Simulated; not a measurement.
Geometry relaxation, with input and output: Si$_{4}$C$_{4}$N (part 4 of 4)

The same run, continued: Si$_{4}$C$_{4}$N (slab, 9 atoms in the cell); DFT PBEsol, scalar-relativistic, plane waves, PAW, spin-polarised; cutoff 420 eV, 9×9×1 k-mesh, Gaussian smearing of 0.05 eV, collinear spins. The structure derives from an entry of the Crystallography Open Database. The input holds or restrains some coordinates. It belongs to a series of runs on one base structure; here: N over the place (1/4, 0/4) of the surface cell, its height relaxed.

Geometry of the input (Å; fractional positions):
```
3.0806  0.0000  0.0000
0.0000  3.0806  0.0000
0.0000  0.0000  26.6241
C  0.0000  0.5000  0.3193
Si 0.5000  0.5000  0.3602
C  0.5000  0.0000  0.4011
Si 0.0000  0.0000  0.4420
C  0.0000  0.5000  0.4831
Si 0.5000  0.5000  0.5238
C  0.5000  0.0000  0.5646
Si 0.0000  0.0000  0.6062
N  0.2500  0.0000  0.6686
```

Output, continued:
```
--- Per-component energies (eV) ---
  E_band       = -274.011317
  E_kinetic    = 649.185606
  E_local      = -22303.168797  (includes V_loc(G=0)·N_el)
  E_nonlocal   = 256.562862
  E_hartree    = 10839.080538
  E_xc         = -469.300468
  E_vxc        = -500.868260  (∫ρ·V_xc dr)
  E_paw        = -2497.553935  (= ΣΔE_a)
  E_vpaw       = -53.705143  (= ΣTr[D̂ρ^β])
  E_aug_tail   = 0.000129  (compensation charges beyond the density's cutoff)
  E_efield     = 0.001326  (sawtooth field / dipole correction)
  E_vefield    = -0.184383  (∫n·V_field dr)
  E_ewald      = 9680.265433
  E_core_change = 0.238743  (= ΣΔE_core)
  E_smearing   = -0.003817  (= −TS)
  E_closure    = -0.000000  (closes the sum)
  Σ components = -3844.692380   (vs F -3844.692380, Δ=0.00e0)
--- Forces (eV/Å), atoms counted from 1 ---
  atom   1  C     -0.00165264     0.00000000     2.06044965
  atom   2  Si     0.00094095     0.00000000    -2.34703192
  atom   3  C      0.01014275     0.00000000     0.52963914
  atom   4  Si     0.01776433     0.00000000    -0.32924838
  atom   5  C      0.02789611     0.00000000     0.20798661
  atom   6  Si     0.12940000     0.00000000    -0.30685338
  atom   7  C      0.12840565     0.00000000     0.26403080
  atom   8  Si    -0.16813897     0.00000000    -0.07766555
  atom   9  N     -0.14479411     0.00000000    -0.00124956
  max |Σ_I F_I| component: 5.74e-5 eV/Å
--- Band table (eV; the first three rows and the last of 50) ---
  k-point 0 ↑: bands = ["-17.2367", "-16.4594", "-15.5161", "-14.0378", "-12.0308", "-8.7131", "-6.4143", "-5.0045", "-4.9934", "-4.3397", "-4.1258", "-4.0923", "-3.2465", "-2.9273", "-2.8668", "-2.1644", "-2.0874", "-1.9322", "-1.7626", "0.0095", "0.1835", "0.6816", "1.9719", "2.7643", "3.3154", "4.5250", "4.5907", "5.1049", "5.1924"]
  k-point 1 ↑: bands = ["-17.0934", "-16.3469", "-15.4010", "-13.9254", "-11.9876", "-8.6291", "-6.7619", "-5.5094", "-5.3513", "-4.8906", "-4.1190", "-3.8709", "-3.7878", "-3.0798", "-2.8099", "-2.3857", "-2.0725", "-2.0120", "-1.7613", "-0.1799", "0.5019", "0.9334", "2.3970", "3.4548", "3.7937", "4.6223", "4.7937", "5.2195", "5.3742"]
  k-point 2 ↑: bands = ["-16.6935", "-16.0259", "-15.0524", "-13.6186", "-11.9473", "-8.5542", "-7.9550", "-6.8126", "-6.1250", "-4.9004", "-4.5690", "-4.0171", "-3.7825", "-3.1549", "-3.0975", "-2.7876", "-2.1744", "-1.9638", "-1.7818", "-0.8154", "0.8033", "1.4667", "3.0500", "4.0411", "4.4167", "5.2423", "5.3578", "5.7838", "6.1630"]
  k-point 24 ↓: bands = ["-13.7002", "-12.6270", "-12.3289", "-12.1033", "-10.0426", "-9.5299", "-9.1414", "-8.3265", "-8.2793", "-6.8059", "-6.4030", "-5.8039", "-5.7229", "-5.3804", "-4.6609", "-3.6584", "-3.4814", "-1.7636", "-1.3434", "-1.0200", "-0.7496", "1.1430", "2.0979", "3.0261", "3.3258", "4.1956", "4.7037", "5.5299", "6.1146"]
--- Relaxed structure (6 steps of the walk, 6 accepted, 0 SCFs on fresh bases) ---
  F+E_penalty+E_count = -3844.69238022 eV   max|allowed force component| = 1.250e-3 eV/Å
  atoms:
    - { symbol: C, position: [0.0, 0.5, 0.3192590629] }
    - { symbol: Si, position: [0.5, 0.5, 0.3601679335] }
    - { symbol: C, position: [0.5, 0.0, 0.40107680419999997] }
    - { symbol: Si, position: [0.0, 0.0, 0.4419856749] }
    - { symbol: C, position: [0.0, 0.5, 0.4830872635999999] }
    - { symbol: Si, position: [0.5, 0.5, 0.5238468577] }
    - { symbol: C, position: [0.5, 0.0, 0.5645528989] }
    - { symbol: Si, position: [0.0, 0.0, 0.6062020504999999] }
    - { symbol: N, position: [0.25, 0.0, 0.6625110156498585] }
--- Löwdin populations: 9 sites ---
  site symbol       q [e]    m [muB]
     0      C      4.4241     0.7515
     1     Si      2.9968    -0.0175
     2      C      4.9409     0.0806
     3     Si      2.9640     0.0106
     4      C      4.9589     0.0218
     5     Si      2.9516     0.0040
     6      C      4.9402     0.0651
     7     Si      3.0455    -0.0945
     8      N      5.3509     1.2329
  spilling = 0.011540 (of n_electrons = 37.000000)
```

File populations.tsv:
```
# site	symbol	l	j	q_up	q_dn
# orbitals = lowdin
# n_electrons = 37.000000
# spilling = 0.011540
0	C	0_2S	-	0.760509	0.659554
0	C	1_2P	-	1.827282	1.176765
1	Si	0_3S	-	0.454755	0.459178
1	Si	1_3P	-	1.034918	1.047981
2	C	0_2S	-	0.592966	0.585161
2	C	1_2P	-	1.917808	1.845012
3	Si	0_3S	-	0.457308	0.454823
3	Si	1_3P	-	1.029972	1.021863
4	C	0_2S	-	0.582638	0.580265
4	C	1_2P	-	1.907702	1.888289
5	Si	0_3S	-	0.452533	0.454601
5	Si	1_3P	-	1.025302	1.019191
6	C	0_2S	-	0.597966	0.589137
6	C	1_2P	-	1.904694	1.848438
7	Si	0_3S	-	0.477348	0.492058
7	Si	1_3P	-	0.998163	1.077965
8	N	0_2S	-	0.880241	0.858901
8	N	1_2P	-	2.411640	1.200076
```

Trajectory as extended XYZ (Å, eV, eV/Å), 6 frames, from step=1 to step=6:
```
9
Lattice="3.0806 0.0000 0.0000 0.0000 3.0806 0.0000 0.0000 0.0000 26.6241" Properties=species:S:1:pos:R:3:forces:R:3 step=1 energy=-3844.47285
C     0.0000    1.5403    8.5000   -0.0020   0.0000   2.0574
Si    1.5403    1.5403    9.5892    0.0025   0.0000  -2.3443
C     1.5403    0.0000   10.6783    0.0070   0.0000   0.5334
Si    0.0000    0.0000   11.7675    0.0167   0.0000  -0.3458
C     0.0000    1.5403   12.8618    0.0203   0.0000   0.2022
Si    1.5403    1.5403   13.9470    0.1192   0.0000  -0.2153
C     1.5403    0.0000   15.0307    0.0321   0.0000   0.5397
Si    0.0000    0.0000   16.1396    0.9536   0.0000   1.9754
N     0.7702    0.0000   17.7996   -1.1494   0.0000  -2.4025
9
Lattice="3.0806 0.0000 0.0000 0.0000 3.0806 0.0000 0.0000 0.0000 26.6241" Properties=species:S:1:pos:R:3:forces:R:3 step=2 energy=-3844.61909
C     0.0000    1.5403    8.5000   -0.0019   0.0000   2.0599
Si    1.5403    1.5403    9.5892    0.0022   0.0000  -2.3456
C     1.5403    0.0000   10.6783    0.0081   0.0000   0.5299
Si    0.0000    0.0000   11.7675    0.0175   0.0000  -0.3360
C     0.0000    1.5403   12.8618    0.0239   0.0000   0.2035
Si    1.5403    1.5403   13.9470    0.1260   0.0000  -0.2632
C     1.5403    0.0000   15.0307    0.0716   0.0000   0.4131
Si    0.0000    0.0000   16.1396    0.5927   0.0000   1.2861
N     0.7702    0.0000   17.7265   -0.8401   0.0000  -1.5475
9
Lattice="3.0806 0.0000 0.0000 0.0000 3.0806 0.0000 0.0000 0.0000 26.6241" Properties=species:S:1:pos:R:3:forces:R:3 step=3 energy=-3844.68262
C     0.0000    1.5403    8.5000   -0.0018   0.0000   2.0613
Si    1.5403    1.5403    9.5892    0.0006   0.0000  -2.3496
C     1.5403    0.0000   10.6783    0.0103   0.0000   0.5352
Si    0.0000    0.0000   11.7675    0.0166   0.0000  -0.3331
C     0.0000    1.5403   12.8618    0.0275   0.0000   0.2040
Si    1.5403    1.5403   13.9470    0.1248   0.0000  -0.2872
C     1.5403    0.0000   15.0307    0.1482   0.0000   0.2248
Si    0.0000    0.0000   16.1396   -0.5517   0.0000  -0.6970
N     0.7702    0.0000   17.6086    0.2256   0.0000   0.6426
9
Lattice="3.0806 0.0000 0.0000 0.0000 3.0806 0.0000 0.0000 0.0000 26.6241" Properties=species:S:1:pos:R:3:forces:R:3 step=4 energy=-3844.69232
C     0.0000    1.5403    8.5000   -0.0016   0.0000   2.0593
Si    1.5403    1.5403    9.5892    0.0009   0.0000  -2.3461
C     1.5403    0.0000   10.6783    0.0101   0.0000   0.5295
Si    0.0000    0.0000   11.7675    0.0177   0.0000  -0.3288
C     0.0000    1.5403   12.8618    0.0279   0.0000   0.2058
Si    1.5403    1.5403   13.9470    0.1293   0.0000  -0.3056
C     1.5403    0.0000   15.0307    0.1293   0.0000   0.2615
Si    0.0000    0.0000   16.1396   -0.1826   0.0000  -0.1041
N     0.7702    0.0000   17.6374   -0.1303   0.0000   0.0271
9
Lattice="3.0806 0.0000 0.0000 0.0000 3.0806 0.0000 0.0000 0.0000 26.6241" Properties=species:S:1:pos:R:3:forces:R:3 step=5 energy=-3844.69236
C     0.0000    1.5403    8.5000   -0.0017   0.0000   2.0605
Si    1.5403    1.5403    9.5892    0.0009   0.0000  -2.3471
C     1.5403    0.0000   10.6783    0.0102   0.0000   0.5296
Si    0.0000    0.0000   11.7675    0.0177   0.0000  -0.3292
C     0.0000    1.5403   12.8618    0.0279   0.0000   0.2077
Si    1.5403    1.5403   13.9470    0.1293   0.0000  -0.3065
C     1.5403    0.0000   15.0307    0.1293   0.0000   0.2621
Si    0.0000    0.0000   16.1396   -0.1848   0.0000  -0.1064
N     0.7702    0.0000   17.6374   -0.1289   0.0000   0.0291
9
Lattice="3.0806 0.0000 0.0000 0.0000 3.0806 0.0000 0.0000 0.0000 26.6241" Properties=species:S:1:pos:R:3:forces:R:3 step=6 energy=-3844.69238
C     0.0000    1.5403    8.5000   -0.0017   0.0000   2.0604
Si    1.5403    1.5403    9.5892    0.0009   0.0000  -2.3470
C     1.5403    0.0000   10.6783    0.0101   0.0000   0.5296
Si    0.0000    0.0000   11.7675    0.0178   0.0000  -0.3292
C     0.0000    1.5403   12.8618    0.0279   0.0000   0.2080
Si    1.5403    1.5403   13.9470    0.1294   0.0000  -0.3069
C     1.5403    0.0000   15.0307    0.1284   0.0000   0.2640
Si    0.0000    0.0000   16.1396   -0.1681   0.0000  -0.0777
N     0.7702    0.0000   17.6388   -0.1448   0.0000  -0.0013
```

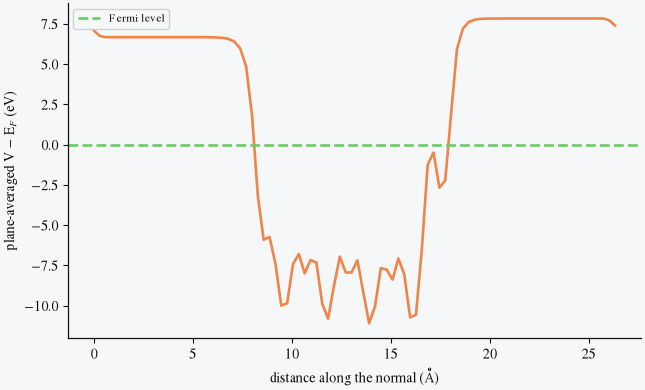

Fig. 1: Plane average of the electrostatic potential energy of an electron across the cell, from the Fermi level. The vacuum level lies 7.84 eV above the Fermi level on the upper side and 6.68 eV on the lower.

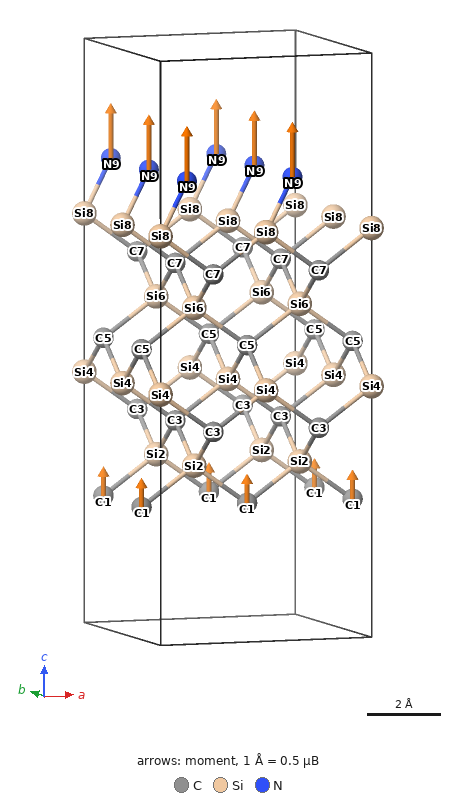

Fig. 2: Magnetic moments of the sites as orange arrows (ball-and-stick view of the 2 × 2 repeat of the cell, with the vacuum cut short, seen slightly off an axis; atoms are numbered from 1 in the order of the input); small moments hardly show. The run is collinear, so the axis drawn is arbitrary. Site moments: N9 (0.76 μB); C1 (0.41 μB); C3 (0.05 μB). They are counted near the atoms and needn't add up to the moment of the cell.

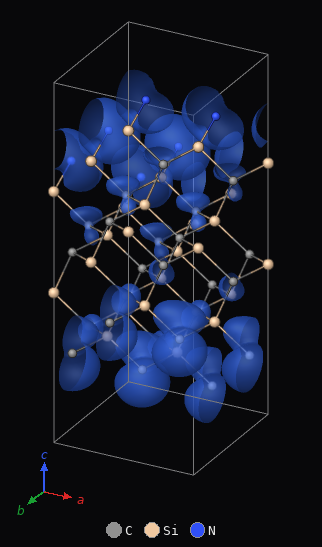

Fig. 3: Isosurfaces of the spin density at +0.02 (blue) and −0.02 e/Å³ (red), seen at an oblique angle. Sticks mark near contacts. The cell of the calculation (9 atoms) carries 2.1 μB net. Only one sign reaches the isovalue. The plotted fields are those of the smooth pseudo-waves, so they aren't physical inside the PAW spheres.

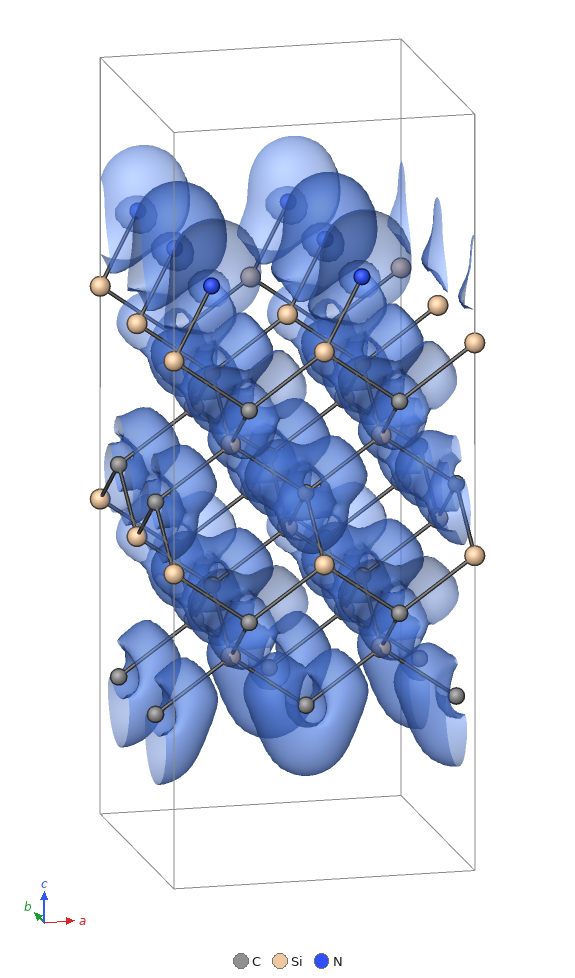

Fig. 4: Isosurface of the electron localisation function at 0.7 (blue), seen slightly off an axis. Only the valence region is drawn (cores and ρ < 0.01 e/Å³ removed). Sticks mark near contacts. Along the contacts the grid gives the following. Si–C (1.88 Å): the ELF peaks at about 0.95 between the atoms (a shared electron pair).

Key numbers:

| quantity | value |
| --- | --- |
| outcome | converged under the restraints of the input |
| electrons treated | 37 |
| free energy | −3844.6924 eV |
| work function, top face | 7.84 eV |
| work function, bottom face | 6.68 eV |
| Fermi energy | −1.056 eV |
| gap on the k-point mesh | none (metallic) |
| net moment of the cell | 2.09 μB |
| integrated absolute moment | 2.22 μB |
| final volume | 252.67 Å³ |
| work function (upper face) | 7.84 eV |
| largest force (length of the vector) at the end, held atoms and coordinates included | 2.347 eV/Å |
| wall time | 4.2 min (CPU time 7.9 min) |
| peak memory | 0.73 GiB |

Remarks:

Notes on the run: the exchange-correlation potential is rough where the density is thin.

Hardware: 2 threads of Intel Xeon Platinum 8259CL (Skylake/Cascade Lake). The host was shared with other jobs. The program was a development build.
